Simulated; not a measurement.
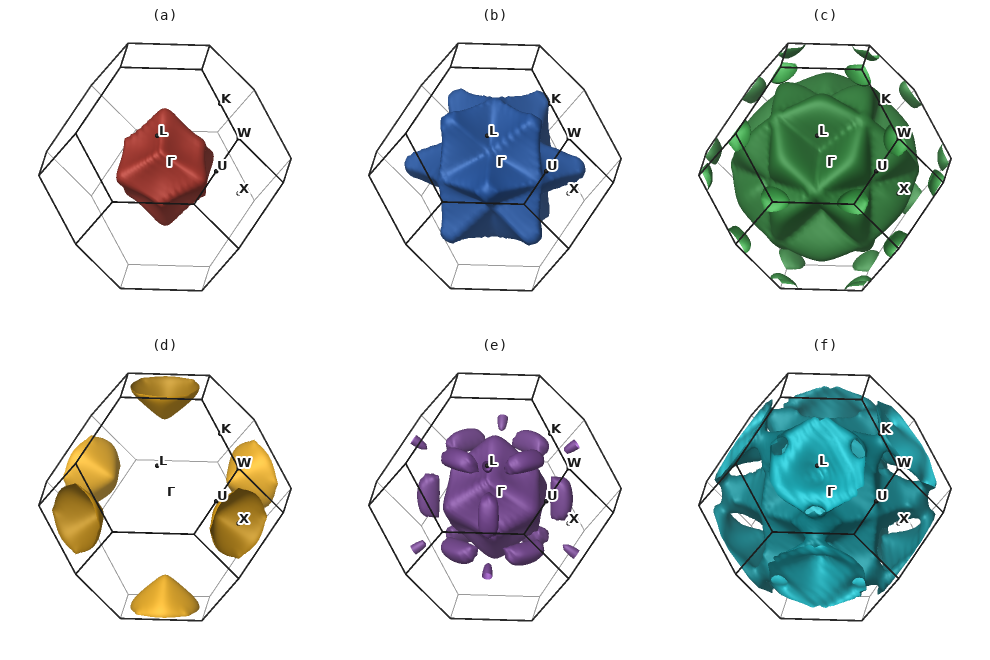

A computed Fermi surface in the first Brillouin zone. Each panel holds one band. The brighter face of a sheet looks towards empty states. Six of 8 bands are drawn.

Which lattice has this zone with these labels?

Answer. Face-centred cubic.

What do the sheets look like?

Answer. Panel (a): one hole pocket centred at Γ (6.4 % of the zone).
Panel (b): one hole pocket centred at Γ (20 % of the zone).
Panel (c): one hole pocket centred at Γ (41 % of the zone) and six hole pockets centred at W (each 0.26 % of the zone).
Panel (d): three electron pockets centred at X (each 1.9 % of the zone).
Panel (e): one hole pocket centred at Γ (8.8 % of the zone), twelve hole pockets on the K–Γ line (each 0.23 % of the zone), only 20 meV deep and specks under 0.04 % of the zone, which the mesh doesn't resolve and which may come from the interpolation.
Panel (f): a multiply connected open sheet, with filled and empty regions both running through the repeated zones in all directions (the band is filled at X and empty at Γ and L).
A pocket cut by a face of the zone is counted once with the part on the opposite face.
The shape of the surface of panel (e) and panel (f) changes its kind within 0.04 eV of this level, so small parts may appear, vanish, join or separate.

The surface was computed for YbRh₂ (space group Fd-3m, No. 227); other compounds with the same structure and electron count can look alike.

Level of theory: DFT PBE, scalar-relativistic, plane waves, PAW; levels and slopes on a dense k mesh at the converged density. Collinear spin polarisation. The levels come from a k mesh of 26×26×26 points. Cell and positions as given, without relaxation (residual pressure 6 GPa).

The f electrons are treated as band states by a semilocal functional, which places them too near the Fermi level in most such compounds. The run ends with a net moment of 0.8 μB a cell, the order reached from its starting moments, not necessarily the lowest. Spin-orbit coupling is left out; with Yb and Rh it can split, shift or remove sheets. The Fermi level moves by 0.006 eV between the self-consistent and the finer mesh, more than the depth of the shallowest pocket, which is therefore unsettled, and so is the density of states. Necks and pockets thinner than about two mesh steps aren't resolved, so separate pockets may in truth be joined.

Timing: the run behind this (6 atoms in its input) took 7.7 min (wall time) on 2 threads of Arm Neoverse N1, with a peak memory of 2.6 GiB. Command: `dft run input.yaml --threads 2 --pin off --max-ram 5120MiB --backend cpu --events-out ev --progress --plain --runs-dir out`. The host was shared with other jobs. The program was a development build.
